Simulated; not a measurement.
**TiSi2: density, localisation and related maps**

Input file:

```
crystal:
  lattice:
    - [-1.472872, 1.71213, 4.212083]
    - [1.472872, -1.71213, 4.212083]
    - [1.472872, 1.71213, -4.212083]
  atoms:
    - { symbol: Ti, position: [0.0, 0.0, 0.0] }
    - { symbol: Si, position: [0.670078, 0.670078, 0.0] }
    - { symbol: Si, position: [0.329922, 0.329922, 0.0] }
hamiltonian:
  xc: lda
  pseudopotentials: { kind: paw }
kpoints:
  mp_grid: { grid: [12, 12, 12] }
scf:
  occupations: { method: fermi_dirac, width: 0.05 }
output:
  forces: true
  stress: true
  eigenvalues: true
  write_density: true
  write_potential: true
  elf: true
  volumetric_format: npy
relax:
  f_tol: 0.01
  max_steps: 40
  cell: { stress_tol: 0.05 }
```

Run with:

```sh
dft run input.yaml --threads 2 --pin off --max-ram 5632MiB --backend cpu --events-out ev --progress --plain --runs-dir out
```

Below, planes, directions and counts refer to the conventional cell (a = 2.91 Å, b = 3.38 Å, c = 8.27 Å, α = 90.00°, β = 90.00°, γ = 90.00°).

The fields are those of the run's last geometry, not of the input's.

Space group Immm; a structure from a database of computed crystals, not necessarily the ambient phase.

All numbers below come from an electronic-structure code, Kohn-Sham DFT of a periodic cell, LDA, built-in PAW.

Core electrons are frozen (PAW), and the valence fields are smoothed inside the atomic spheres.

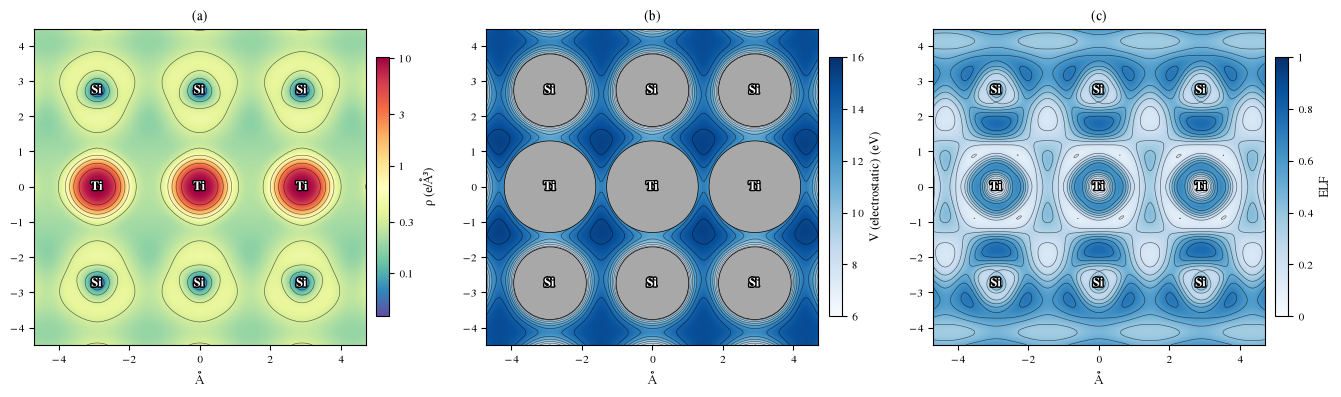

Figure 1. (a) valence electron density; (b) electrostatic potential energy of an electron; (c) ELF on the (010) plane of the conventional cell. Grey discs cover the atomic cores in the potential map.

> Read the bonding off the picture.

The section cuts through Ti and Si sites.
Ti–Ti (2.91 Å): ρ is about 0.24 e/Å³ halfway; the ELF is about 0.35 at the midpoint.
Ti–Si (2.74 Å): the density is about 0.28 e/Å³ at the midpoint; the ELF peaks at about 0.75 in the valence shell of Si, 0.9 Å from its nucleus, and is about 0.45 at the midpoint.
Between the atoms the lowest density in this plane is 0.17 e/Å³.
The features right at Ti lie inside the PAW spheres, where the map follows smoothed inner orbitals and isn't to be read closely.
Outside the cores the potential energy rises away from the atoms and is highest about 1.7 Å from the nearest atoms; its zero is arbitrary.

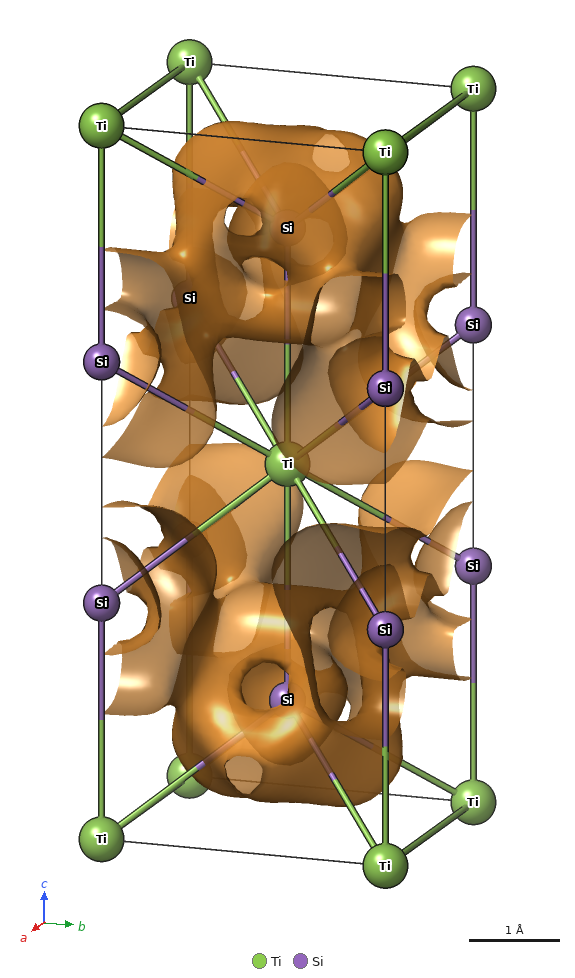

Figure 2. Isosurface of the electron localisation function at 0.55 (orange), seen slightly off an axis. Core shells and regions of very low density are left out. Sticks mark near contacts.

> Describe the localisation domains.

At this value the surface marks out sheets that run through the cell in two directions, counted in one cell of 6 atoms. Regions shared between cells count once.


Ti–Si (2.63 Å): the ELF peaks at about 0.75 in the valence shell of Si, 0.9 Å from its nucleus, and is about 0.35 at the midpoint.

> Does the calculation make it a metal, or give it a gap?

It has no gap at the Fermi level in this calculation.

Run time: the LDA cell relaxation behind this (3 atoms in its input) took 62 s on 2 threads of Intel Xeon at 2.5 GHz (Skylake/Cascade Lake), with a peak memory of 0.5 GiB. The host was shared with other jobs. The program was a development build.
